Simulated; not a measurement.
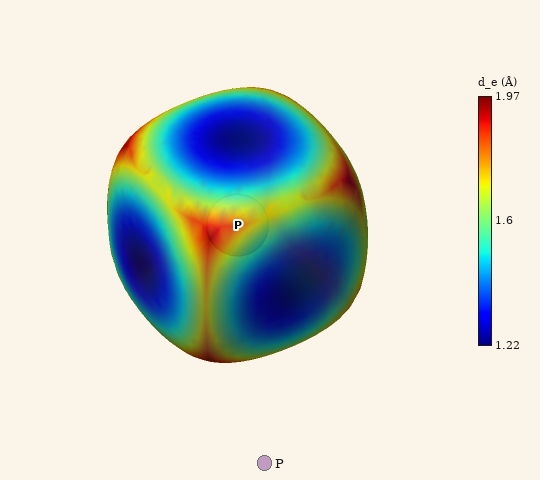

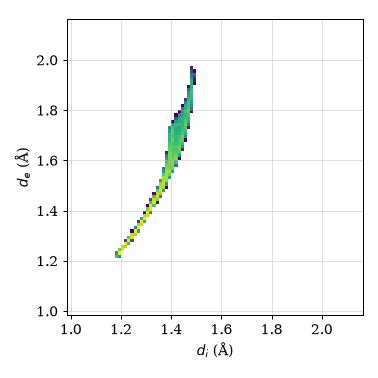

Hirshfeld surface computed for one P atom in P in space group Pm-3m, coloured by d_e. The second picture is its fingerprint plot, coloured by area on a logarithmic scale (dark little, yellow much).

The surface is where the fragment's share of the procrystal density (the sum of the densities of spherically averaged neutral Hartree-Fock atoms) equals one half. d_i and d_e are the distances from the surface to the nearest nucleus inside and outside.

Origin of the cell: the end point of a relaxation with DFT PBE+D3(BJ), scalar-relativistic, plane waves, PAW.

```cif
data_structure
_symmetry_space_group_name_H-M 'Pm-3m'
_symmetry_Int_Tables_number 221
_cell_length_a 2.4073
_cell_length_b 2.4073
_cell_length_c 2.4073
_cell_angle_alpha 90.000
_cell_angle_beta 90.000
_cell_angle_gamma 90.000
_cell_volume 13.95
loop_
_atom_site_label
_atom_site_type_symbol
_atom_site_symmetry_multiplicity
_atom_site_Wyckoff_symbol
_atom_site_fract_x
_atom_site_fract_y
_atom_site_fract_z
_atom_site_occupancy
P1 P 1 a 0.00000 0.00000 0.00000 1
```

Question: What is the shortest distance from the fragment to an atom outside it?

Answer: P–P, 2.41 Å.

Question: How is the surface shared among contacts (nearest atom inside ··· nearest atom outside)?

Answer: P···P 100 %. The surface faces 6 neighbours with more than 2 % of its area each: 6 P.

Question: Give the size and shape of the surface.

Answer: It encloses about 10.3 Å³, has an area of about 24 Å² and a globularity of 0.97 (1 for a sphere).

Question: Where does the fingerprint reach closest to the origin?

Answer: The smallest d_i + d_e is about 2.4 Å, which belongs to the shortest contact, P···P at 2.41 Å; d_e runs from 1.22 to 1.97 Å.

Cost: a run of the PBE+D3(BJ) cell relaxation behind this took 14 s of wall time on 4 threads of Arm Neoverse V2, with a peak memory of 0.41 GiB. Command: `dft run input.yaml --threads 4 --pin off --max-ram 9216MiB --backend cpu --events-out ev --progress --plain --runs-dir out`. The host was shared, so the time is rough. The program was a development build.
